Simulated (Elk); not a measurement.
Program: Elk.

```
tasks
  0
  21
  10

xctype
  100 208 12

rgkmax
  8.0

gmaxvr
  16.0

lmaxapw
  10

lmaxo
  7

lmaxi
  3

nrmtscf
  2.0

nempty
  8

epspot
  1e-06

epsengy
  0.001

maxscl
  150

hmaxvr
  6.0

lradstp
  4

swidth
  0.0005

tforce
  .false.

sppath
  './'

avec
  0.00000000000 4.96053107714 4.96053107714
  4.96053107714 0.00000000000 4.96053107714
  4.96053107714 4.96053107714 0.00000000000

atoms
  2
  'Zr.in'
  1
  0.000000000000 0.000000000000 0.000000000000   0.000 0.000 0.000
  'S.in'
  1
  0.500000000000 0.500000000000 0.500000000000   0.000 0.000 0.000

ngridk
  9 9 9

wplot
  120 100 1
  -0.55 0.3

plot1d
  8 30
  0.0000000000 0.0000000000 0.0000000000
  0.5000000000 0.0000000000 0.5000000000
  0.6250000000 0.2500000000 0.6250000000
  0.3750000000 0.3750000000 0.7500000000
  0.0000000000 0.0000000000 0.0000000000
  0.5000000000 0.5000000000 0.5000000000
  0.5000000000 0.2500000000 0.7500000000
  0.5000000000 0.0000000000 0.5000000000
```

Will this run converge, and how?

Answer. Not converged after 150 loops. After 1 sharp jump up on the way, the potential change stalls around 0.02 from about step 48 on.

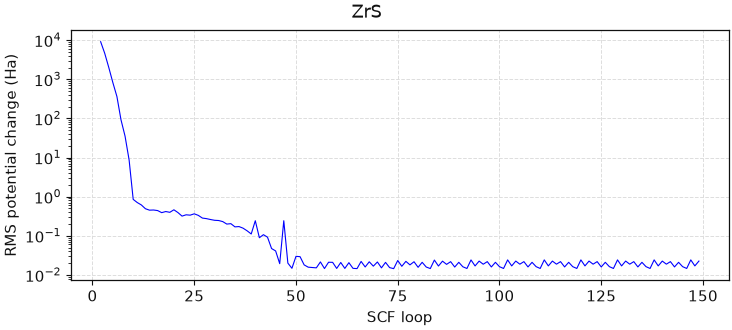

SCF loops of a calculation: RMS potential change. The target for the potential change is 10⁻⁶ Ha, and the program also tests an averaged energy change.

Cost: the Elk run behind this (2 atoms in its input) lasted 4.7 min of wall time on one thread (processor not recorded).
